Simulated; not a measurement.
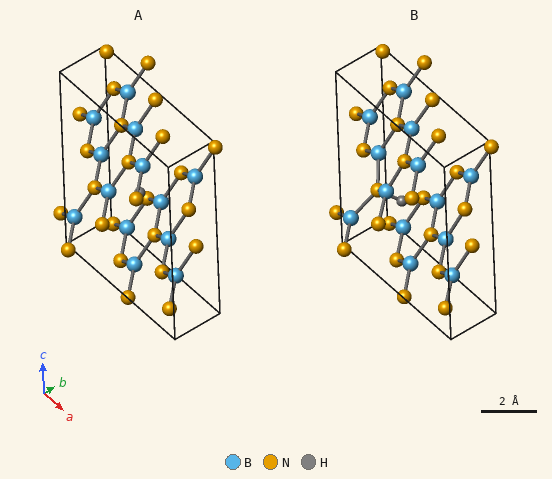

Two geometries of a defect cell of composition B$_{12}$HN$_{12}$ (cell charge +1), drawn at one scale. One is the start of a relaxation, the other its converged end. Style: ball-and-stick. Shown: the cell of the calculation (origin shifted), slightly off an axis.

Computed with an electronic-structure code, DFT PBE+D3(BJ), scalar-relativistic, plane waves, PAW. Set-up: plane-wave cutoff 420 eV; k-point mesh 2 × 2 × 2; occupations gaussian; smearing width 0.02 eV; mesh shifted by (0.5, 0.5, 0.5); no spin polarisation; atoms relaxed in a fixed cell; force threshold 0.02 eV/Å; at most 60 steps.

Q: Which one is relaxed?

A: Structure B is the relaxed one. Case: H interstitial, charge +1, atoms relaxed. The energy falls by 2.323 eV per cell of the calculation in 6 geometry steps. The largest force component goes from 1.9 to 0.017 eV/Å. The atom that moves furthest is the H atom (0.67 Å along [−2 −3 −2]). Largest moves by element: H 0.67 Å, N 0.30 Å, B 0.09 Å. The lattice vectors keep their values. Some distances before and after: H–N 1.852 → 1.048 Å, B–N 1.447 → 1.528 Å, B–N 1.447 → 1.419 Å, B–N 1.447 → 1.442 Å. New near contacts form: H–N (1.85 → 1.05 Å). Among the angles between lasting bonds that change: N–B–N 119.9° → 123.7°, B–N–B 119.9° → 117.3°, B–N–B 120.1° → 118.1°.

Limits of the set-up: the periodic images lie only 6.6 Å apart, so the values are limited by the cell's size; the cell is charged, on a uniform background, and energies carry no finite-size correction.

Timing: the PBE+D3(BJ) relaxation behind this (25 atoms in its input) took 20 s on 4 threads of Arm Neoverse V1, with a peak memory of 0.59 GiB. Launch command: `dft run input.yaml --threads 4 --pin off --max-ram 10240MiB --backend cpu --events-out ev --progress --plain --runs-dir out`. The host was shared with other jobs. The program was a development build.
